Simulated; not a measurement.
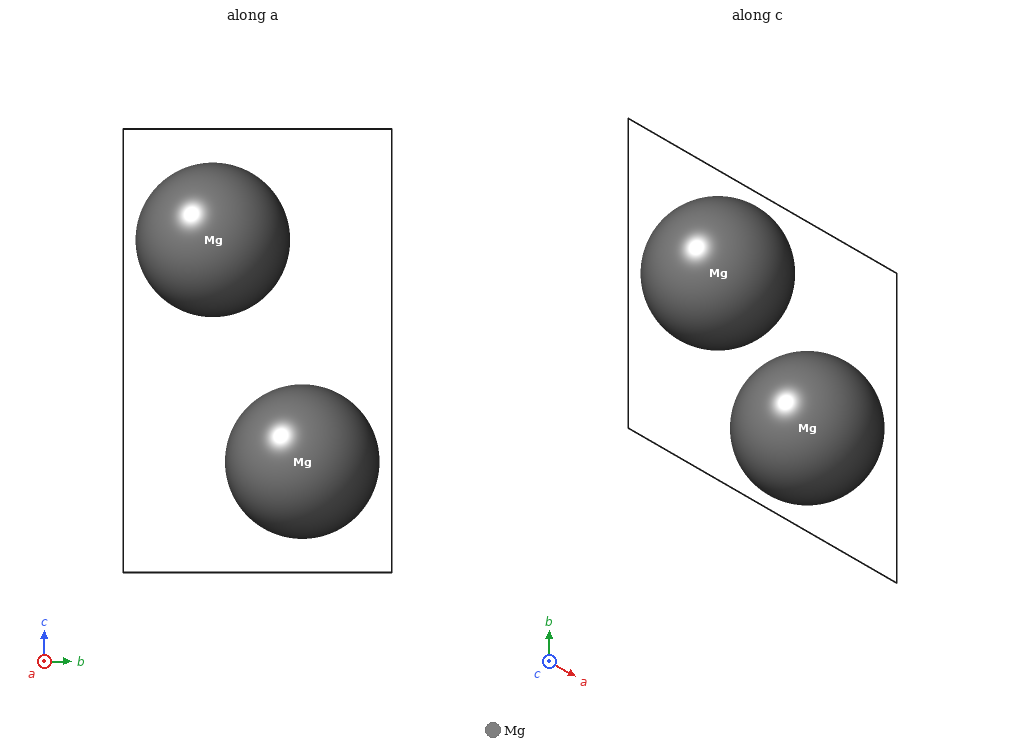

An orthographic spheres-only view of the structure, along the a axis and along the c axis. Lines trace the edges of the simulation cell.

This input was run:
```yaml
crystal:
  lattice:
    - [3.098734141, 0.0, 0.0]
    - [-1.5493670706, 2.6835824857, 0.0]
    - [0.0, 0.0, 4.4372270295]
  atoms:
    - { symbol: Mg, position: [0.3333333333, 0.6666666667, 0.25] }
    - { symbol: Mg, position: [0.6666666667, 0.3333333333, 0.75] }
basis:
  ecutwfc: 420
kpoints:
  mp_grid: { grid: [15, 15, 10] }
hamiltonian:
  xc: pbe
scf:
  occupations: { method: gaussian, width: 0.1 }
output:
  forces: true
  stress: true
  eigenvalues: true
```

Run with an electronic-structure code, DFT PBE, scalar-relativistic, plane waves, PAW and these settings: an energy cutoff of 420 eV, k-grid 15×15×10, Gaussian smearing of 0.1 eV, no spin polarisation.

### Metal or not?

No gap: in this calculation bands cross the Fermi level.

### Would the cell expand or shrink if it could?

The computed pressure is 13.0 GPa (compressed: it would expand). The stress isn't hydrostatic: its largest component is 20.6 GPa in size.

Origin of the cell: a measured structure from the Crystallography Open Database, with elements exchanged, so it need not be a known form of the compound. The cell was then strained or its atoms displaced on purpose. It was run through an electronic-structure code as a DFT input.

At this level of theory the cell isn't at rest (compressed, at 13 GPa), so its distances can differ from those at equilibrium, the more so the softer the solid.

Run time: the PBE single point behind this (2 atoms in its input) took 3.5 s (wall time) on one thread (processor not recorded). The program was a development build.
